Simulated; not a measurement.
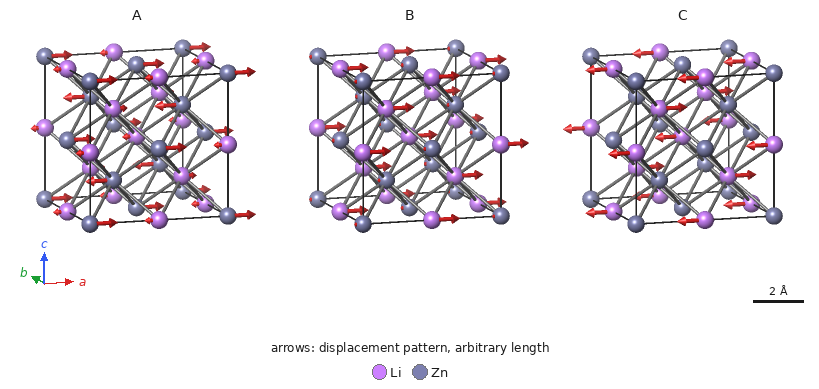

Three optical modes of solid LiZn at 0.98 times its rest volume at the zone centre, in no order (one member of each degenerate set). The red arrows are the displacements of the atoms (eigenvector over the root of the mass), of arbitrary overall length and sign. The picture is a ball-and-stick view of the conventional cell (4 times the calculation's cell), seen slightly off an axis. Lengths and directions refer to the drawn axes.

Level of theory: DFT LDA, scalar-relativistic, plane waves, PAW. (plane-wave cutoff 420 eV; k-point mesh 12 × 12 × 12; occupations fermi dirac; smearing width 0.15 eV; no spin polarisation)

The frequencies depend somewhat on the k-mesh and the smearing.

Q: Order them from the lowest to the highest frequency (imaginary ones first).

A: A (163 cm⁻¹), B (305 cm⁻¹), C (441 cm⁻¹). A, T₂g: All motion is along a; atoms of one kind move against one another, with no net shift of any sublattice; the kinetic energy is shared as Zn 99 %, Li 1 %. B, T₁u: The Li sublattice moves against the Zn sublattice, along a; the kinetic energy is shared as Li 90 %, Zn 10 %. C, T₂g: The Zn atoms hardly move; all motion is along a; atoms of one kind move against one another, with no net shift of their sublattice; the kinetic energy is shared as Li 99 %, Zn 1 %. The crystal is metallic in this run.

The LDA phonon run behind this took 43 s (wall time) on one thread of Arm Neoverse V2, with a peak memory of 0.82 GiB. Launch command: `dft run input.yaml --threads 1 --pin off --max-ram 3072MiB --backend cpu --events-out ev --progress --plain --runs-dir out`. The host was shared, and the program was a development build.
